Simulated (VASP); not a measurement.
## Energy of CdSe along an even scaling of the cell

System: CdSe (Fm-3m, 2 atoms in the cell).
Method: Kohn-Sham DFT of a periodic cell, PBE, VASP PAW PBE potentials, recommended, no spin polarisation (VASP 6.6.1).

The 7 runs differ only in the geometry, by an even scaling of the cell at fixed fractional positions. The structure derives from a Materials Project entry.

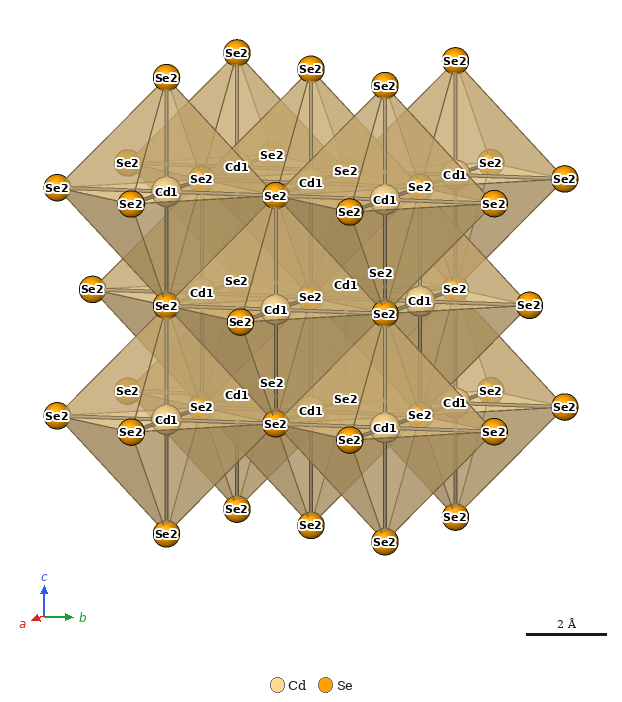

Figure 1. The structure of run 4 (polyhedral view of the cell 4 times as large as that of the calculation, set on its symmetry axes, seen slightly off an axis; polyhedra are completed across the faces of the cell; atoms are numbered from 1 in the order of the input).

## INCAR of run 4
```
PREC = Accurate ; ENCUT = 520
EDIFF = 1E-7 ; ISMEAR = -1
SIGMA = 0.05 ; LREAL = False
LASPH = True ; NELM = 80
ALGO = Normal ; ISIF = 2
LWAVE = False ; LCHARG = False
GGA = PE ; NBANDS = 16
```

## KPOINTS of run 4
```
regular mesh
0
Gamma
  8 8 8
```

## POSCAR of run 4
```
CdSe
1.0
    0.0000000000      2.8739580000      2.8739580000
    2.8739580000      0.0000000000      2.8739580000
    2.8739580000      2.8739580000      0.0000000000
Cd Se
1 1
Direct
    0.0000000000      0.0000000000      0.0000000000
    0.5000000000      0.5000000000      0.5000000000
```

Command:
```bash
cat potpaw_PBE.64/Cd/POTCAR potpaw_PBE.64/Se/POTCAR > POTCAR
mpirun -np 1 vasp_std > vasp.out
```

Lattice vectors (Å) and fractional positions of run 4:
```
   0.000000    2.873958    2.873958
   2.873958    0.000000    2.873958
   2.873958    2.873958    0.000000
Cd  0.000000  0.000000  0.000000
Se  0.500000  0.500000  0.500000
```

Run 6 has the same physical settings and fractional positions; its lattice vectors (Å) are:
```
   0.000000    2.911778    2.911778
   2.911778    0.000000    2.911778
   2.911778    2.911778    0.000000
```

## Results, with one run withheld

```tsv
run	volume per atom (Å³)	free energy per atom, from the lowest run given (meV)	pressure (GPa)
1	22.314	18.12	4.32
2	22.788	7.76	2.71
3	23.263	1.89	1.28
4	23.738	0.00	0.01
5	24.213	1.64	−1.11
6	24.687	?	?
7	25.162	14.07	−3.02
```

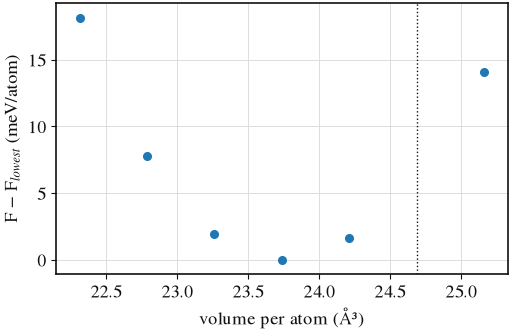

Figure 2. Free energy per atom of the runs given; the dotted line marks run 6.

What should run 6 give?

A cubic polynomial in V^(−2/3) (the Birch–Murnaghan form), fitted to the 6 runs given, misses them by at most 0.01 meV per atom. With x = V^(−2/3) − 0.12172 Å⁻², it reads F = 0.29888 + 916.3 x + 6.8404e+05 x² + 2.3887e+06 x³ (meV per atom). At run 6 it gives 6.45 meV per atom, and the run itself gives 6.44. The slope of the fit gives a pressure −dF/dV of −2.11 GPa there, and the run prints −2.12 GPa. The fit has its minimum at 23.745 Å³ per atom, where V d²F/dV² gives 59.7 GPa: the bulk modulus at this level, since symmetry fixes the shape and the positions.

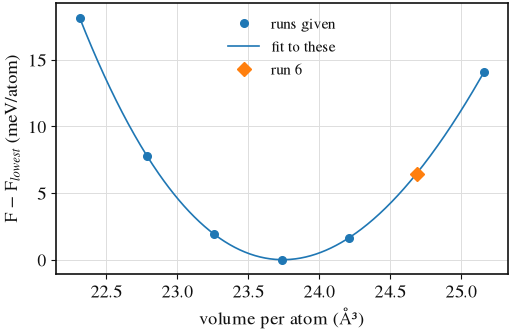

Figure 3. The fit and the withheld run.

## OSZICAR and lines of OUTCAR (run 6)
```
N       E                     dE             d eps       ncg     rms          rms(c)
DAV:   1     0.104466390177E+03    0.10447E+03   -0.89411E+03   952   0.102E+03
DAV:   2    -0.185889202436E+01   -0.10633E+03   -0.99128E+02  1104   0.248E+02
DAV:   3    -0.562193816725E+01   -0.37630E+01   -0.37364E+01  1144   0.478E+01
DAV:   4    -0.563356819456E+01   -0.11630E-01   -0.11630E-01  1120   0.271E+00
DAV:   5    -0.563362079660E+01   -0.52602E-04   -0.52602E-04  1152   0.162E-01    0.488E+00
DAV:   6    -0.521786739173E+01    0.41575E+00   -0.62932E-01  1184   0.872E+00    0.423E+00
DAV:   7    -0.519359887833E+01    0.24269E-01   -0.11395E-01  1048   0.237E+00    0.202E+00
DAV:   8    -0.519281920294E+01    0.77968E-03   -0.11146E-02  1080   0.121E+00    0.208E-01
DAV:   9    -0.519281446242E+01    0.47405E-05   -0.99523E-04  1128   0.347E-01    0.427E-02
DAV:  10    -0.519283596290E+01   -0.21500E-04   -0.10339E-04  1088   0.127E-01    0.402E-02
DAV:  11    -0.519284784911E+01   -0.11886E-04   -0.18815E-05  1136   0.369E-02    0.140E-02
DAV:  12    -0.519284793848E+01   -0.89374E-07   -0.22983E-07  1032   0.347E-03
   1 F= -.51928479E+01 E0= -.51914067E+01  d E =-.288240E-02
[... from OUTCAR:]
  free energy    TOTEN  =        -5.19284794 eV
  energy without entropy =       -5.18996553  energy(sigma->0) =       -5.19140674
 E-fermi :   2.0139     XC(G=0):  -9.8136     alpha+bet : -7.3279
  free  energy   TOTEN  =        -5.1928479385 eV
  energy  without entropy=       -5.1899655345  energy(sigma->0) =       -5.19140674
```

Wall time of the runs with 2 atoms in the input: PBE single point, 14 s; PBE equation of state (6 runs), 18 to 27 s each. They ran on one MPI rank of Intel Xeon Platinum 8559C (Emerald Rapids). The times give a sense of scale, and aren't a controlled comparison. The hosts were shared, so the times are rough.
